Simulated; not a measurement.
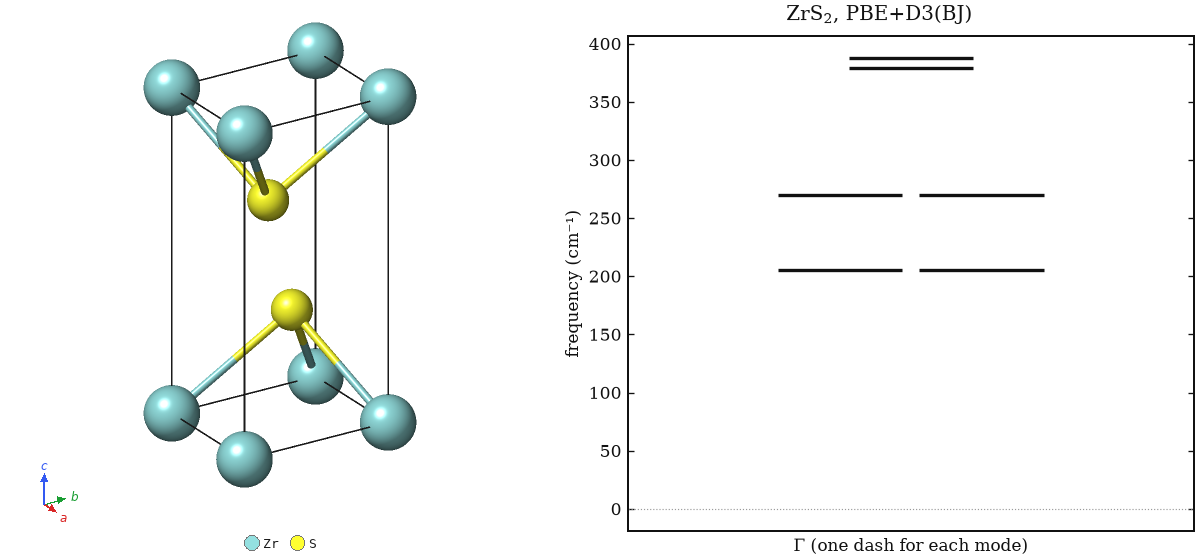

Plotted: zone-centre optical phonon frequencies (the three acoustic modes are left out) for ZrS₂, space group P-3m1 (No. 164). The conventional cell is drawn beside the plot.

Structure:
```xyz
3
Lattice="3.4290 0.0000 0.0000 -1.7145 2.9696 0.0000 0.0000 0.0000 5.2032" Properties=species:S:1:pos:R:3 pbc="T T T"
Zr    0.0000    0.0000    0.0000
S     0.0000    1.9797    1.5056
S     1.7145    0.9899    3.6976
```

How it was computed, with an electronic-structure code: harmonic phonon frequencies at the zone centre with atoms at rest in the given cell, without the long-range term of polar modes, the three translations left out, imaginary frequencies are negative; plane waves with PAW datasets, Γ-centred k mesh. Level: PBE with D3(BJ), no spin polarisation.

wave cutoff 420 eV; k mesh 12×12×8; occupations Fermi–Dirac; smearing width 0.15 eV; pressure 15 GPa; phonon method linear response.

This calculation gives: highest mode 387.3 cm⁻¹ and lowest optical mode 205.5 cm⁻¹.

Now the cell is expanded by 7.5 % in volume, to 18.98 Å³/atom, with shape and atoms relaxed (pressure 8 GPa against 15). Predict the effect.

The highest mode falls from 387.3 to 360.6 cm⁻¹ (−6.9 %) and the lowest optical mode falls from 205.5 to 189.1 cm⁻¹ (−8.0 %). The shift of the highest mode amounts to a Grüneisen parameter of 0.99.

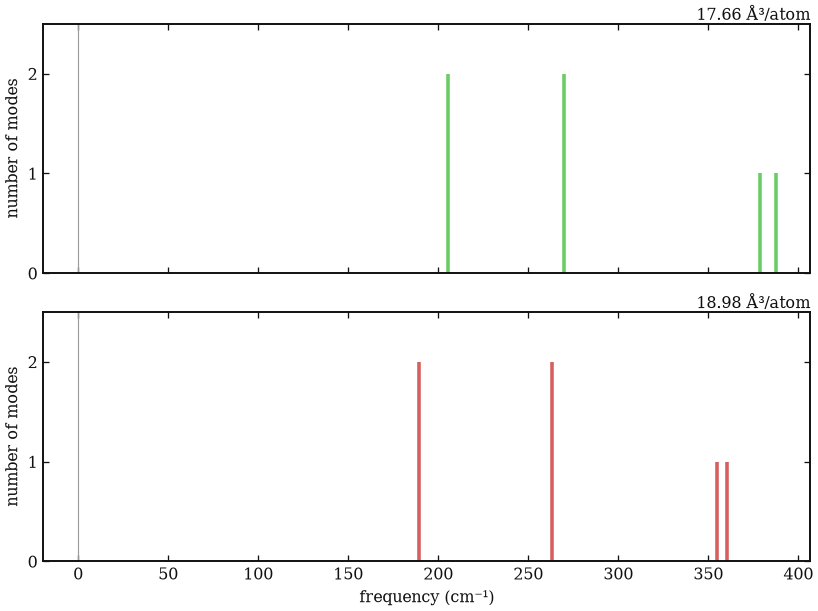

The two results together.

For both, limits of the calculation: metal sensitive to the k mesh.

Timing: of two timed runs behind this (PBE+D3(BJ) phonon), the shorter took 73 s of wall time and the longer 77 s, on one thread of Intel Xeon Platinum 8488C (Sapphire Rapids). Launch command: `dft run input.yaml --threads 1 --pin off --max-ram 3072MiB --backend cpu --events-out ev --progress --plain --runs-dir out`. The hosts were shared with other jobs. The program was a development build.
